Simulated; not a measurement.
Scan of the k-point mesh.
System: F (C2/c, 4 atoms in the cell).
Method: DFT PBE, scalar-relativistic, plane waves, PAW; cutoff 420 eV, Gaussian smearing of 0.02 eV.
ΔE is the free energy less its value at the densest setting, 14×14×6.
Dashed lines or grey bands mark the tolerance: 1 meV/atom.
On logarithmic panels, open markers lie below the reference value and filled ones above.
The atoms sit off their equilibrium sites.
Values: 1×1×1, 2×2×1, 4×4×1, 4×4×2, 6×6×2, 6×6×4, 8×8×4, 10×10×4, 12×12×6 and 14×14×6.

**How do the results converge (to 1 meV/atom)?**

The free energy is within 1 meV/atom of the densest setting's value from 4×4×2 on. It is off by 1000 meV/atom at 1×1×1, 15 meV/atom at 2×2×1 and 1.9 meV/atom at 4×4×1. The system has a gap, so the error falls steeply with the mesh.

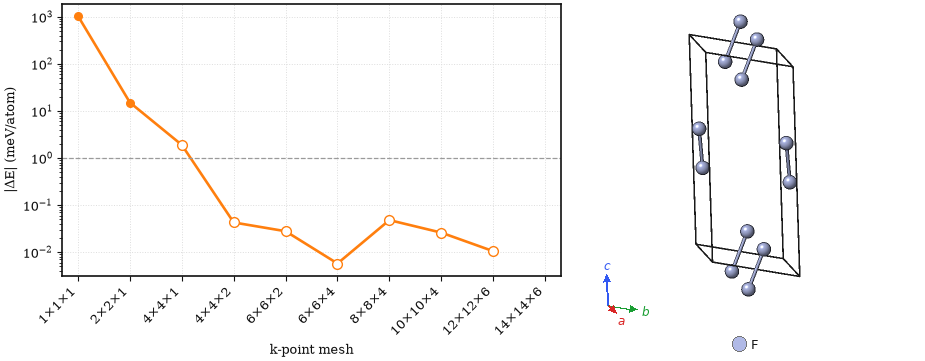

Beside the plot: the structure.

Run times: 10 timed runs behind this (PBE single point; inputs of 4 atoms) needed 0.3 to 6.2 s of wall time each (median 0.94 s), on 2 threads (processor not recorded). The program was a development build.
